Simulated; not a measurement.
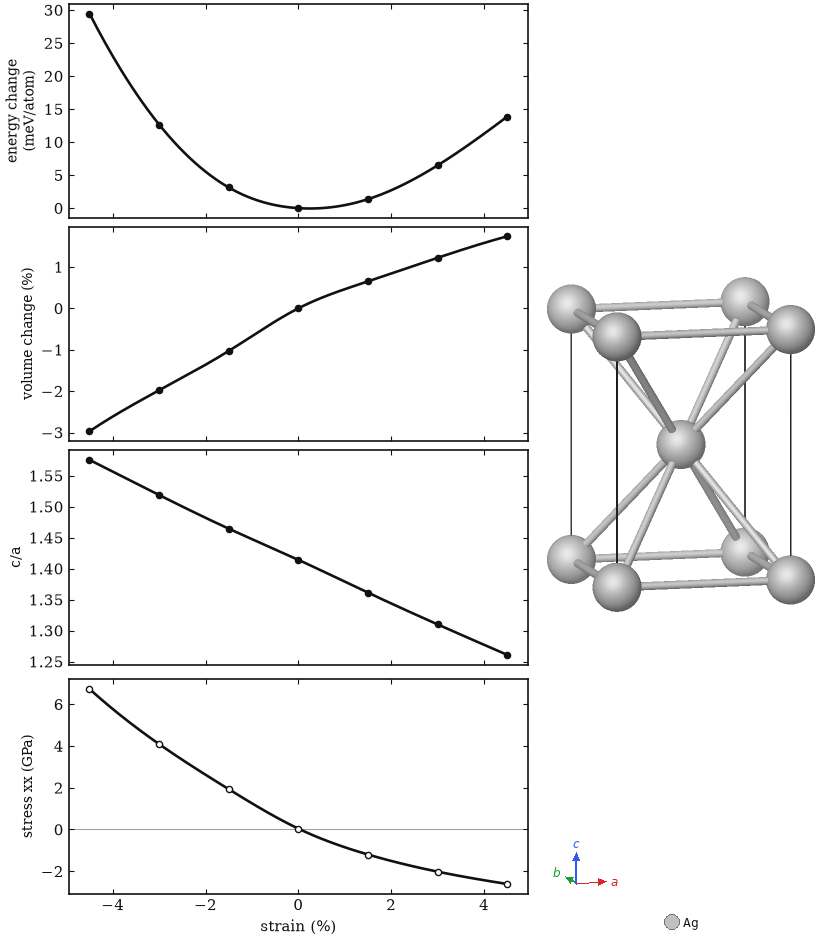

The figure shows the energy change, volume change, c/a and stress xx against strain for Ag, space group Fm-3m (No. 225). The cell is drawn beside the plot.

Cell as given: a = 2.867 Å, b = 2.867 Å, c = 4.054 Å, α = 90.00°, β = 90.00°, γ = 90.00°; 2 atoms.

Computed with an electronic-structure code: energy, stress and cell of a relaxed crystal along a series of strains, atoms and what the cell freedom names relaxed within the symmetry; stress is positive in compression; plane waves with PAW datasets, Γ-centred k mesh; energies extrapolated to zero smearing. Level: PBEsol, no spin polarisation.

wave cutoff 420 eV; k mesh 18×18×14; occupations Gaussian; smearing width 0.1 eV; strain kind biaxial in the ab plane; cell freedom length and tilt of c free.

The stress yy equals the stress xx.

Does the undistorted structure sit at the bottom of the curve?

Yes: the energy rises on both sides of the starting structure, which is therefore a minimum along this path.

What does the volume change do across the range?

It rises from −2.97 % at strain −4.5 % to 1.74 % at 4.5 %.

Caveats: given cell holds a small stress on this mesh.

The computed values:

| strain (%) | energy change (meV/atom) | volume change (%) | c/a | stress xx (GPa) |
| --- | --- | --- | --- | --- |
| −4.5 | 29.47 | −2.97 | 1.5755 | 6.73 |
| −3.0 | 12.66 | −1.98 | 1.5188 | 4.09 |
| −1.5 | 3.13 | −1.03 | 1.4645 | 1.93 |
| 0.0 | 0.00 | 0.00 | 1.4142 | 0.04 |
| 1.5 | 1.36 | 0.65 | 1.3612 | −1.20 |
| 3.0 | 6.48 | 1.22 | 1.3100 | −2.02 |
| 4.5 | 13.86 | 1.74 | 1.2608 | −2.61 |

Wall times with 2 atoms in the input: PBEsol single point, 6.1 s; PBEsol cell relaxation (6 runs), 34 to 59 s each. They ran on one thread of Intel Xeon 6975P-C (Granite Rapids). Launch command: `dft run input.yaml --threads 1 --pin off --max-ram 2560MiB --backend cpu --events-out ev --progress --plain --runs-dir out`. Each time covers all that its run computed. The hosts were shared, and the program was a development build.
